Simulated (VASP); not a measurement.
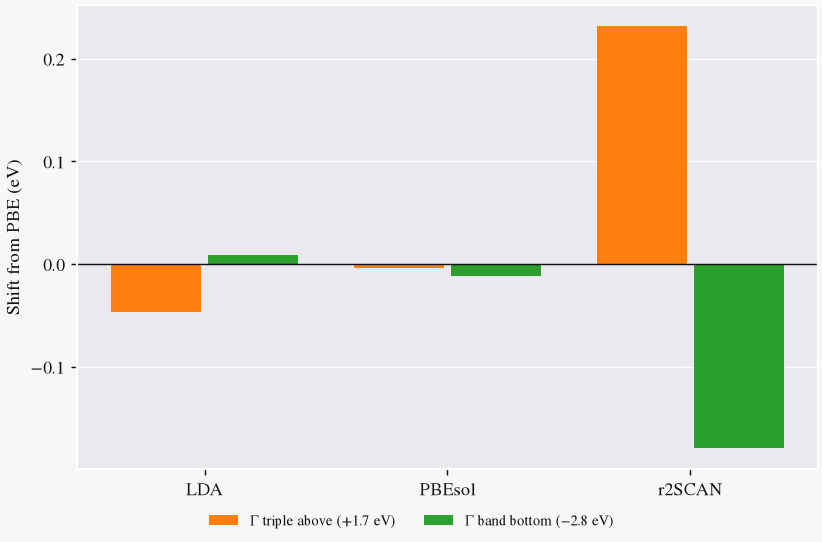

Levels near the Fermi level of fcc Ba, space group Fm-3m (No. 225), 1 atom in the primitive cell (cubic a = 6.465 Å), a metal, by four methods on one cell, as shifts from PBE. Each level is counted from the Fermi level of its run and named by k point, degeneracy (spin aside) and side; the legend gives its PBE energy; the band bottom is the lowest valence level above the core-like shells.

Q: Which method departs most from PBE, and how?

A: r2SCAN: it moves Γ triple above by +0.23 eV and Γ band bottom by −0.18 eV. At these levels the other methods stay within 0.05 eV of PBE.

Q: How does the occupied bandwidth compare?

A: The Fermi level lies 2.79 eV (LDA), 2.80 eV (PBE), 2.81 eV (PBEsol) and 2.98 eV (r2SCAN) above the band bottom.

| method | Γ triple above (eV) | Γ band bottom (eV) |
| --- | --- | --- |
| LDA | 1.61 | −2.79 |
| PBE | 1.65 | −2.80 |
| PBEsol | 1.65 | −2.81 |
| r2SCAN | 1.89 | −2.98 |

Settings. LDA: VASP PAW LDA potentials, release 64 (Ba_sv), 9×9×9 k mesh, 520 eV cutoff, Fermi-Dirac smearing of 0.05 eV (VASP 6.6.1). PBE: VASP PAW PBE potentials, release 64 (Ba_sv), 9×9×9 k mesh, 520 eV cutoff, Fermi-Dirac smearing of 0.05 eV (VASP 6.6.1). PBEsol: VASP PAW PBE potentials, release 64 (Ba_sv), 9×9×9 k mesh, 520 eV cutoff, Fermi-Dirac smearing of 0.05 eV (VASP 6.6.1). r2SCAN: VASP PAW PBE potentials, release 64 (Ba_sv), 9×9×9 k mesh, 520 eV cutoff, Fermi-Dirac smearing of 0.05 eV (VASP 6.6.1). No run carries moments or holds spin-orbit coupling.

Spin-orbit coupling is left out, which matters for Ba. This isn't the form of Ba at room conditions, which is bcc. PBEsol and r2SCAN: the PAW data sets were made with another functional. The Fermi levels are those of this mesh and smearing.

Run times: 4 timed runs behind this took 17 to 92 s of wall time each, on one MPI rank of Intel Xeon Platinum 8259CL (Skylake/Cascade Lake) or Intel Xeon Platinum 8375C (Ice Lake). Among them: PBE single point, 17 s; PBEsol single point, 17 s; r2SCAN single point, 92 s. Launch command: `mpirun -np 1 vasp_std > vasp.out`. This isn't a like-for-like benchmark. The hosts were shared with other jobs.
